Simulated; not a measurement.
AlGaN$_{2}$: single-point calculation

System: AlGaN$_{2}$ (8 atoms in the cell).
Method: DFT, LDA, plane waves, PAW, no spin polarisation.

The structure derives from a Materials Project entry. Some settings of this run were made unusual or wrong on purpose. Figures and captions count atoms from 1; the log counts them from 0 in places.

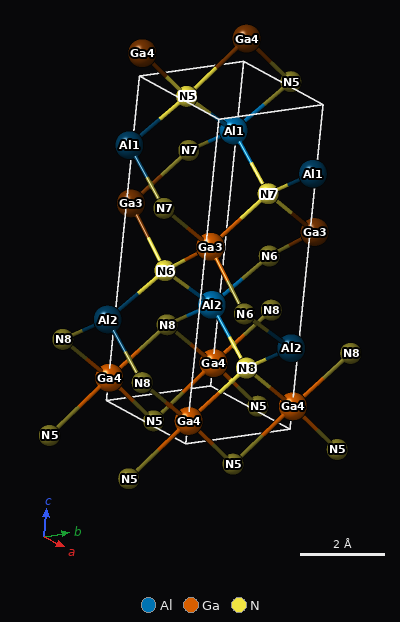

**Figure 1.** The structure (ball-and-stick view of the cell of the calculation, seen at an oblique angle; neighbours outside the cell are drawn fainter; atoms are numbered from 1 in the order of the input). An atom can appear more than once, as a periodic image.

## Input
```yaml
crystal:
  lattice:
    - [-3.1408770487, 0.0, 0.0]
    - [0.0, -3.1408770487, 0.0]
    - [-1.3088034662, 1.3088034662, 8.84767588]
  atoms:
    - { symbol: Al, position: [0.160201985, 0.839798015, 0.81545] }
    - { symbol: Al, position: [0.368551985, 0.631448015, 0.31545] }
    - { symbol: Ga, position: [-0.235623015, 0.235623015, 0.56545] }
    - { symbol: Ga, position: [-0.027273015, 0.027273015, 0.06545] }
    - { symbol: "N", position: [0.1105595118, 0.3894404882, 0.934582405] }
    - { symbol: "N", position: [0.3189095118, 0.1810904882, 0.434582405] }
    - { symbol: "N", position: [-0.2901555418, 0.7901555418, 0.696317595] }
    - { symbol: "N", position: [-0.0818055418, 0.5818055418, 0.196317595] }
basis:
  ecutwfc: 420
kpoints:
  mp_grid: { grid: [7, 7, 3] }
hamiltonian:
  xc: lda
scf:
  occupations: { method: fixed }
  max_iter: 75
output:
  forces: true
  eigenvalues: true
  stress: true
```

Command:
```bash
dft run input.yaml --threads 2 --pin off --max-ram 5120MiB --backend cpu --events-out ev --progress --plain --runs-dir out
```

## What the program printed
```
Engine: dft, x86_64-unknown-linux-gnu
Pseudopotentials: kind: paw
Pseudopotential: Al, paw, valence charge 3, recommended cutoff 420 eV (normal), Al.paw
Pseudopotential: Ga, paw, valence charge 13, recommended cutoff 420 eV (normal), Ga.paw
Pseudopotential: N, paw, valence charge 5, recommended cutoff 420 eV (normal), N.paw
Functional definition: SPW92
  exchange = slater_x
  correlation = pw_c
Crystal: 8 atoms, lattice volume = 87.283 Å³
Basis set: ecut = 420 eV, 1723 PW (Γ)
Bands: 34, of which v1, the nominal top of the filled ones, is band 26 counted from 1 (25 counted from 0)
Symmetry: 1 space group operations
Space group: P1 (ITA 1), of the structure as read, at distance tolerance 4.4e-5 Å
k-points: 74 of 147 (time reversal used)
Non-local potential: Al, projectors of the file, l = 0: 2, l = 1: 2, l = 2: 1
Non-local potential: Ga, projectors of the file, l = 0: 2, l = 1: 2, l = 2: 3, l = 3: 1
Non-local potential: N, projectors of the file, l = 0: 2, l = 1: 2, l = 2: 1
PAW form: soft (Blöchl's): semilocal exchange-correlation on the pseudo side does not see the compensation charge
PAW frozen core: Al, regenerated for the run's functional, and the local potential with it (the file was generated under x = pbe(κ = 0.804, μ = 0.2195149727645171), c = pbe(β = 0.06672455060314922))
PAW frozen core: Ga, regenerated for the run's functional, and the local potential with it (the file was generated under x = pbe(κ = 0.804, μ = 0.2195149727645171), c = pbe(β = 0.06672455060314922))
PAW frozen core: N, regenerated for the run's functional, and the local potential with it (the file was generated under x = pbe(κ = 0.804, μ = 0.2195149727645171), c = pbe(β = 0.06672455060314922))
PAW one-centre angular grid: Al, 110 points (default); XC on 64 Gauss nodes
PAW one-centre angular grid: Ga, 590 points (default); XC on 64 Gauss nodes
PAW one-centre angular grid: N, 110 points (default); XC on 64 Gauss nodes
Initial density: superposition of atomic densities (neutral atoms: chi_scale 0, normalization atom), corrected by the library's trained network
Initial wavefunctions: pseudopotential atomic-orbital guess
Functional: x = slater, c = lda
SCF iter   1: F=—  HF=-9939.804225 eV  |F-HF|=—  |Δ(HF+E_count)|=         —  Δρ=1.00e-2  dr2=1.17e-1  ethr=1.77e-3  ⟨swp⟩=5.0  Hψ=9100  notcnv=0  defer=412
preconditioner: auto → Resta (q_TF=auto, 2.503 Å⁻¹)  ε∞=4.5  [insulator: Δε(μ)=0.013 eV  Ē_g=15.272 eV  n_scr=22 (ndim 8)  ℏωp=28.7 eV  f_vac=0.000  ε∞_Penn≈4.5]
SCF iter   2: F=—  HF=-9939.775258 eV  |F-HF|=—  |Δ(HF+E_count)|=   2.90e-2  Δρ=3.94e-3  dr2=1.81e-2  ethr=2.25e-4  ⟨swp⟩=3.0  Hψ=5040  notcnv=0  defer=444
SCF iter   3: F=—  HF=-9939.770754 eV  |F-HF|=—  |Δ(HF+E_count)|=   4.50e-3  Δρ=1.77e-3  dr2=3.78e-3  ethr=3.49e-5  ⟨swp⟩=2.4  Hψ=2868  notcnv=0  defer=444
SCF iter   4: F=—  HF=-9939.769811 eV  |F-HF|=—  |Δ(HF+E_count)|=   9.43e-4  Δρ=6.81e-4  dr2=4.23e-4  ethr=7.28e-6  ⟨swp⟩=2.1  Hψ=3282  notcnv=0  defer=444
SCF iter   5: F=—  HF=-9939.769722 eV  |F-HF|=—  |Δ(HF+E_count)|=   8.91e-5  Δρ=2.36e-4  dr2=4.40e-5  ethr=8.13e-7  ⟨swp⟩=2.0  Hψ=4152  notcnv=0  defer=408
SCF iter   6: F=—  HF=-9939.769714 eV  |F-HF|=—  |Δ(HF+E_count)|=   7.81e-6  Δρ=4.13e-5  dr2=1.32e-6  ethr=8.47e-8  ⟨swp⟩=2.5  Hψ=3991  notcnv=0  defer=159
automatic band count: iteration 6 solves 33 bands in place of 34: the levels show a gap, and the empty bands left out lie too high to hold charge; the band table lists the bands solved (type scf.n_extra_bands for more)
SCF iter   7: F=—  HF=-9939.769714 eV  |F-HF|=—  |Δ(HF+E_count)|=   1.07e-7  Δρ=2.48e-5  dr2=5.23e-7  ethr=2.53e-9  ⟨swp⟩=2.0  Hψ=4238  notcnv=0  defer=159
SCF iter   8: F=-9939.769714 eV  HF=-9939.769714 eV  |F-HF|=4.31e-9  |Δ(HF+E_count)|=   1.80e-7  Δρ=3.65e-6  dr2=1.06e-8  ethr=1.92e-10  ⟨swp⟩=9.6  Hψ=12839  notcnv=0
SCF 1 converged in 8 iterations: F = -9939.769714 eV  dr2 = 1.06e-8
  greatest PAW one-centre occupation: 0.997 electrons in one spin orbital (limit 2), on the Ga atom at site 3 (counted from 0), in its partial waves of l = 2
```

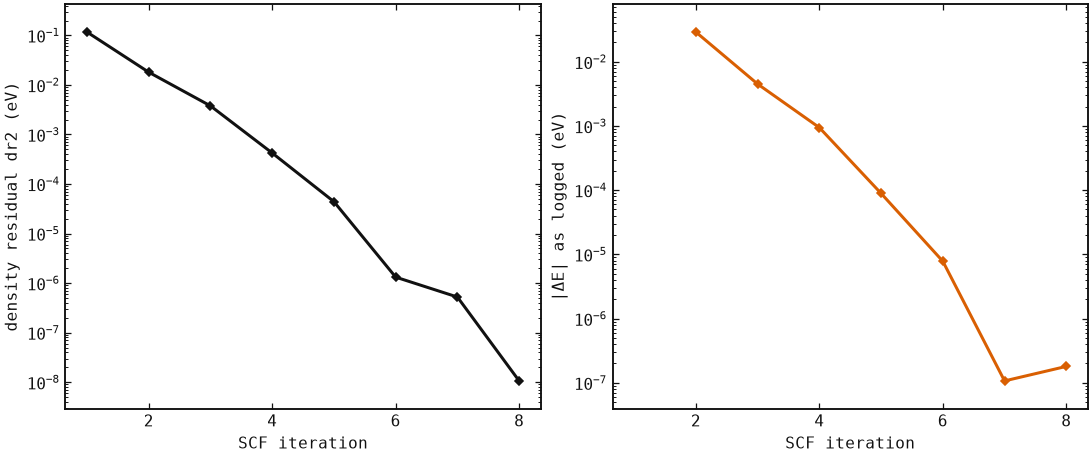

**Figure 2.** Convergence of the self-consistent field: density residual dr2 and size of the energy change against the SCF iteration. The residual falls at every step.

```
SCF converged after 8 iterations
Free energy (F): -9939.769714 eV
Harris-Foulkes:  -9939.769714 eV  (|F-HF|=4.31e-9)
Internal energy: -9939.769714 eV  (E = F + TS)
E sigma→0 (E₀):  -9939.769714 eV
Fermi energy:    8.772360 eV
--- Per-component energies (eV) ---
  E_band       = -22.353361
  E_kinetic    = 814.309380
  E_local      = -4983.782034  (includes V_loc(G=0)·N_el)
  E_nonlocal   = 1070.297121
  E_hartree    = 2244.618510
  E_xc         = -457.463439
  E_vxc        = -484.235324  (∫ρ·V_xc dr)
  E_paw        = -5192.375075  (= ΣΔE_a)
  E_vpaw       = -928.176860  (= ΣTr[D̂ρ^β])
  E_aug_tail   = 0.000162  (compensation charges beyond the density's cutoff)
  E_ewald      = -3439.262908
  E_core_change = 3.888569  (= ΣΔE_core)
  E_smearing   = -0.000000  (= −TS)
  E_closure    = -0.000000  (closes the sum)
  Σ components = -9939.769714   (vs F -9939.769714, Δ=0.00e0)
--- Forces (eV/Å), atoms counted from 1 ---
  atom   1  Al    -0.44373830     0.35034716    -3.81638332
  atom   2  Al    -0.02804739    -0.12926769     0.65723861
  atom   3  Ga    -0.00627119    -0.02778517     0.06039649
  atom   4  Ga     0.35798023     0.92644107     4.68763898
  atom   5  N     -0.52463120    -0.38491295    -4.23190495
  atom   6  N      0.04803756    -0.02797000     0.09006991
  atom   7  N      0.00011213     0.16202565    -0.19983372
  atom   8  N      0.59654073    -0.86886759     2.75275697
  max |Σ_I F_I| component: 2.10e-5 eV/Å
--- Stress (GPa, compression-positive) ---
       -0.366417       0.272246       4.404305
        0.272246     -17.027374      -4.474297
        4.404305      -4.474298      27.000451
  P = ⅓ Tr σ = 3.2022 GPa (32.022 kbar)
--- Band table (eV; the first three rows and the last of 74) ---
  k-point 0: bands = ["-8.0041", "-6.5752", "-6.4638", "-6.1827", "-6.1051", "-6.0895", "-5.9166", "-5.4998", "-5.1590", "-4.8572", "-4.8542", "-4.7857", "-4.6575", "-3.6267", "2.3887", "4.1898", "4.8924", "5.9666", "6.1354", "6.1818", "6.2983", "7.4547", "7.7803", "7.8120", "8.1172", "8.2928", "9.4373", "12.0794", "12.5624", "13.0974", "15.7911", "16.0001", "16.7144"]
  k-point 1: bands = ["-7.9772", "-6.8073", "-6.2821", "-6.1782", "-6.1057", "-6.1037", "-5.9168", "-5.5392", "-4.9764", "-4.8572", "-4.8542", "-4.7417", "-4.6575", "-3.8191", "2.7320", "3.6547", "4.9425", "5.9119", "6.2910", "6.4296", "6.5646", "7.1677", "7.5308", "7.6539", "8.0401", "8.4338", "9.8800", "11.7639", "12.4704", "13.0255", "15.6350", "16.4152", "16.9604"]
  k-point 2: bands = ["-7.8121", "-6.6338", "-6.4307", "-6.1578", "-6.1054", "-6.0560", "-5.9322", "-5.5214", "-4.8897", "-4.8538", "-4.7765", "-4.7464", "-4.6716", "-3.4996", "2.4743", "3.0901", "4.5990", "5.0354", "5.9395", "6.1770", "6.4290", "6.8753", "7.2185", "7.8176", "8.3535", "8.4508", "10.4773", "12.6420", "13.0216", "13.8237", "15.9882", "16.3847", "16.8462"]
  k-point 73: bands = ["-7.4567", "-6.4278", "-6.1885", "-6.0933", "-6.0029", "-5.9807", "-5.8012", "-5.0400", "-4.8428", "-4.7552", "-4.7370", "-4.2909", "-3.9432", "-3.4948", "2.1459", "2.3522", "2.9004", "3.9041", "4.4376", "5.3958", "6.2125", "6.4878", "6.6944", "6.7992", "7.2949", "8.4230", "11.4101", "12.9317", "14.4850", "14.9351", "15.3762", "16.0566", "16.7304"]
```

## What the run reported

```json
{"quantity": "outcome", "value": "converged"}
{"quantity": "space group (tolerance 0.01 Å)", "value": "P1 (1)"}
{"quantity": "electrons treated", "value": "52"}
{"quantity": "free energy", "value": "−9939.7697 eV"}
{"quantity": "Fermi energy", "value": "8.772 eV"}
{"quantity": "gap on the k-point mesh", "value": "0.02 eV"}
{"quantity": "pressure", "value": "3.20 GPa"}
{"quantity": "largest force (length of the vector)", "value": "4.792 eV/Å"}
{"quantity": "hardware", "value": "2 threads of Intel Xeon (Granite Rapids), 192 GiB of memory available, shared host"}
{"quantity": "wall time", "value": "5.6 s (CPU time 11 s)"}
{"quantity": "peak memory", "value": "0.45 GiB"}
```

## Remarks

The input was spoiled on purpose: fixed occupations whatever the gap (`scf.occupations`). It hardly changed the energy here: the run converged to that of the sound run within 1 meV per atom.
